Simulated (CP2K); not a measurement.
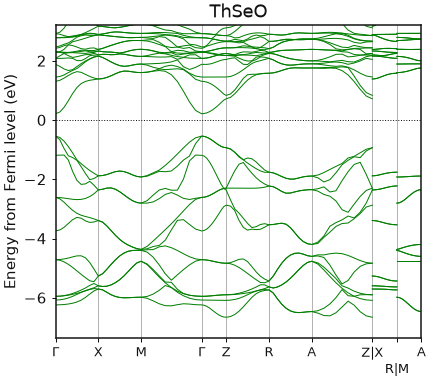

Band structure. Energies are counted from the Fermi level.

**What lattice type does the k path imply?**

A primitive tetragonal lattice: the path Γ–X–M–Γ–Z–R–A–Z|X–R|M–A runs through the special points of its Brillouin zone.

System: ThSeO, space group P4/nmm, 6 atoms in the cell, volume scaled by a factor 1.04.

```cif
data_structure
_symmetry_space_group_name_H-M 'P 1'
_symmetry_Int_Tables_number 1
_cell_length_a 4.0911
_cell_length_b 4.0911
_cell_length_c 7.1225
_cell_angle_alpha 90.000
_cell_angle_beta 90.000
_cell_angle_gamma 90.000
_cell_volume 119.21
loop_
_atom_site_label
_atom_site_type_symbol
_atom_site_fract_x
_atom_site_fract_y
_atom_site_fract_z
_atom_site_occupancy
Th1 Th 0.50000 0.00000 0.82000 1
Th2 Th 0.00000 0.50000 0.18000 1
Se1 Se 0.50000 0.00000 0.37000 1
Se2 Se 0.00000 0.50000 0.63000 1
O1 O 0.50000 0.50000 0.00000 1
O2 O 0.00000 0.00000 0.00000 1
```

Level of theory: PBEsol with D3 dispersion, GTH_POTENTIALS Th GTH-PBE-q12, Se GTH-BLYP-q6, O GTH-BLYP-q6; TZVP-MOLOPT-SR-GTH, TZVP-MOLOPT-GTH basis, no spin polarisation, no spin-orbit coupling, 5×5×3 k mesh; code CP2K.

**Read off the fundamental gap and say whether it is direct.**

A semiconductor. The gap along this path is 0.76 eV and direct: both edges lie at Γ.

**How many bands meet at the valence-band top?**

Two bands meet at the valence-band top at Γ: it is doubly degenerate (spin aside).

**What are the direct gaps at M, A and R?**

The direct gaps are 3.53 eV at M, 3.65 eV at A and 3.34 eV at R.

**How much do the top valence band and the lowest conduction band disperse along the path?**

The top valence band spans 1.5 eV and the lowest conduction band 1.5 eV.

The potentials were made for another functional. The basis of atomic orbitals isn't converged, which shifts gaps and empty levels. Spin-orbit coupling is left out, which matters for Th and Se. LDA, GGA and most meta-GGA functionals understate gaps. The cell is at −8 GPa in this functional.

The PBEsol+D3 band structure behind this (6 atoms in its input) needed 2.7 min (wall time) on 2 threads of Arm Neoverse V1. Launch command: `OMP_NUM_THREADS=2 cp2k.psmp -i thseo_bands.inp -o thseo_bands.out`. The host was shared with other jobs.
